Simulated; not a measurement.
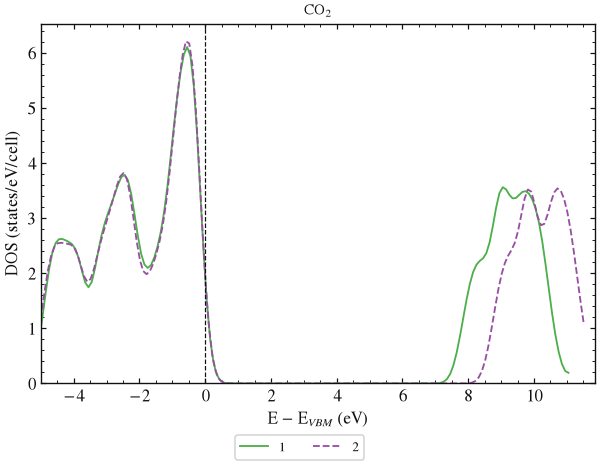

Total densities of states of CO₂, space group I-42d, 6 atoms in the primitive cell (a = 3.949 Å, c = 6.028 Å (tetragonal axes)), by two methods on the same cell. The DOS curves are built from the levels of the k mesh with Gaussians 0.55 eV wide, which also blur the band edges; ripples of that width can come from the mesh. Each is counted from its own valence-band top.

Which curve is which? The methods: PBEsol, r2SCAN.

Answer. 1 is PBEsol; 2 is r2SCAN. PBEsol gives a gap of 7.59 eV and r2SCAN gives a gap of 8.51 eV.

Settings. PBEsol: built-in PAW, no spin polarisation, no spin-orbit coupling, 9×9×9 k mesh, 420 eV cutoff, Fermi-Dirac smearing of 0.05 eV. r2SCAN: built-in PAW, no spin polarisation, no spin-orbit coupling, 9×9×9 k mesh, 500 eV cutoff, Fermi-Dirac smearing of 0.05 eV.

Gaps are the smallest over all k points computed. The cell is at −7 GPa in PBEsol and −8 GPa in r2SCAN. The PAW data sets were made with another functional. LDA, GGA and most meta-GGA functionals understate gaps. The cell comes from a database of computed structures, and whether it is the stable form of this composition wasn't checked.

Wall-clock times with 6 atoms in the input: r2SCAN band structure, 8.7 s on 2 threads of Intel Xeon 6975P-C (Granite Rapids); PBEsol band structure, 23 s on one thread of Intel Xeon at 2.3 GHz. This isn't a like-for-like benchmark. The hosts were shared, and the program was a development build.
